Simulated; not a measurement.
Cell and atoms:

```yaml
crystal:
  lattice:
    - [13.29502, 0.00000, 0.00000]
    - [0.00000, 4.01132, 0.00000]
    - [-4.83209, 0.00000, 13.26239]
  atoms:
    - { symbol: Al, position: [0.64815, 0.00000, 0.17728] }
    - { symbol: Al, position: [0.78741, 0.50000, 0.43521] }
    - { symbol: Al, position: [0.92668, 0.00000, 0.69314] }
    - { symbol: Ga, position: [0.82802, 0.50000, 0.04841] }
    - { symbol: Ga, position: [0.96728, 0.00000, 0.30634] }
    - { symbol: Ga, position: [0.10654, 0.50000, 0.56427] }
    - { symbol: As, position: [0.25647, 0.50000, 0.72541] }
    - { symbol: As, position: [0.97794, 0.50000, 0.20954] }
    - { symbol: As, position: [0.11721, 0.00000, 0.46747] }
    - { symbol: As, position: [0.65774, 0.50000, 0.08069] }
    - { symbol: As, position: [0.79700, 0.00000, 0.33862] }
    - { symbol: As, position: [0.93626, 0.50000, 0.59655] }
    - { symbol: Al, position: [0.14815, 0.50000, 0.17728] }
    - { symbol: Al, position: [0.28741, 0.00000, 0.43521] }
    - { symbol: Al, position: [0.42668, 0.50000, 0.69314] }
    - { symbol: Ga, position: [0.32802, 0.00000, 0.04841] }
    - { symbol: Ga, position: [0.46728, 0.50000, 0.30634] }
    - { symbol: Ga, position: [0.60654, 0.00000, 0.56427] }
    - { symbol: As, position: [0.75647, 0.00000, 0.72541] }
    - { symbol: As, position: [0.47794, 0.00000, 0.20954] }
    - { symbol: As, position: [0.61721, 0.50000, 0.46747] }
    - { symbol: As, position: [0.15774, 0.00000, 0.08069] }
    - { symbol: As, position: [0.29700, 0.50000, 0.33862] }
    - { symbol: As, position: [0.43626, 0.00000, 0.59655] }
```

Question: Give a crystallographic description of this input.

Answer: The stoichiometry is AlGaAs2. Space group Cm (No. 8), lattice base-centred monoclinic. With Z = 6, the cell contains 6 Al, 6 Ga, 12 As. Al takes three kinds of site: 2a with four As in a tetrahedral arrangement at 2.45 Å; 2a with four As in a tetrahedral arrangement at 2.45 Å; 2a with three As in a trigonal pyramidal arrangement at 2.45 Å. Ga takes three kinds of site: 2a with two As in a bent arrangement at 2.46 Å; 2a with four As in a tetrahedral arrangement at 2.46 Å; 2a with four As in a tetrahedral arrangement at 2.46 Å. The numbers of neighbours within bonding distance are As 2 to 4 (mean 3.5). The contacts within bonding distance build AlGaAs2 layers parallel to (001).

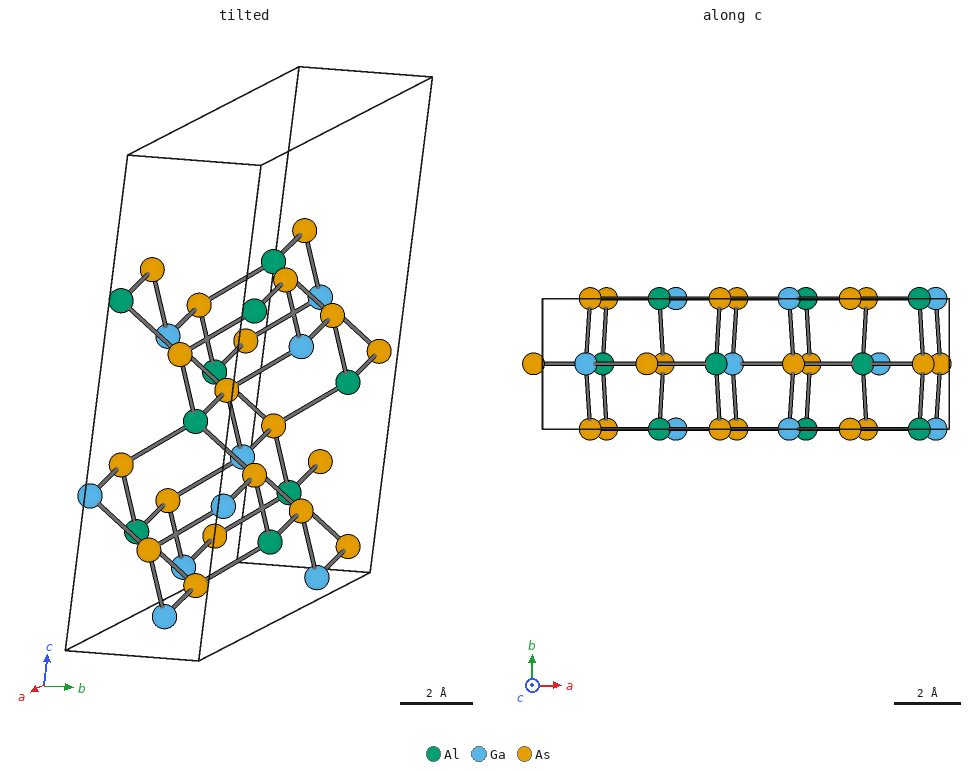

This ball-and-stick model is shown slightly off an axis and along the c axis. Lines trace the edges of the conventional unit cell.

Provenance: a structure listed in the Materials Project. The crystal was then opened or pressed together across a cut. It was run through an electronic-structure code as a DFT input.

At this level of theory the run's own cell isn't at rest (forces up to 1.6 eV/Å), so its distances can differ from those at equilibrium, the more so the softer the solid.

Run time: the r2SCAN single point behind this (12 atoms in its input) took 90 s on 2 threads of virtual AMD Turin (Zen 5), with a peak memory of 1.9 GiB. The command was `dft run input.yaml --threads 2 --pin off --max-ram 5120MiB --backend cpu --events-out ev --progress --plain --runs-dir out`. The host was shared, so the time is rough. The program was a development build.
